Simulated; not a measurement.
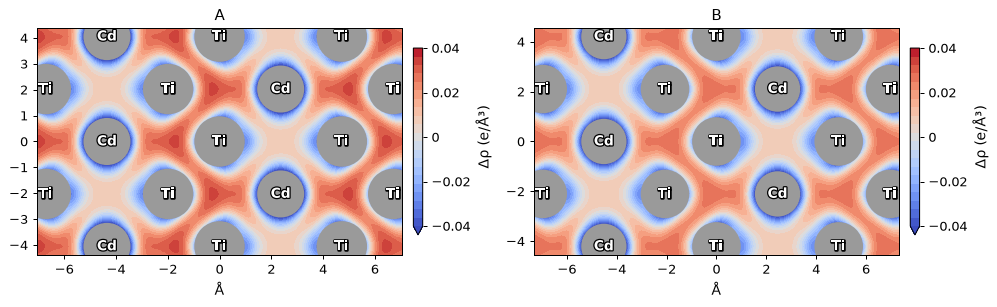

Ti2Cd: deformation density on the (11̄0) plane of the conventional cell at two volumes, with the same fractional coordinates and one colour scale. Grey discs cover the cores.

Space group I4/mmm.

All numbers below come from DFT PBE, scalar-relativistic, plane waves, PAW.

### How do the two volumes compare, and how does the bonding charge respond?

B is the larger cell: B has 112 % of the volume of A. From A to B, Ti–Ti goes from 2.84 to 2.95 Å, and Δρ at its midpoint from +0.024 to +0.022 e/Å³. From A to B, Cd–Ti goes from 3.11 to 3.23 Å, and Δρ at its midpoint from +0.011 to +0.010 e/Å³. The pressure is 0.2 GPa in A and −8.8 GPa in B. The rearranged charge is 0.19 e an atom in A and 0.19 e in B. The scaled cell isn't relaxed: forces reach 0.6 eV/Å.

Timing: of two timed runs behind this (inputs of 3 atoms), the shorter took 49 s of wall time and the longer 50 s, on one thread of Arm Neoverse N1. The hosts were shared, so the times are rough. The program was a development build.
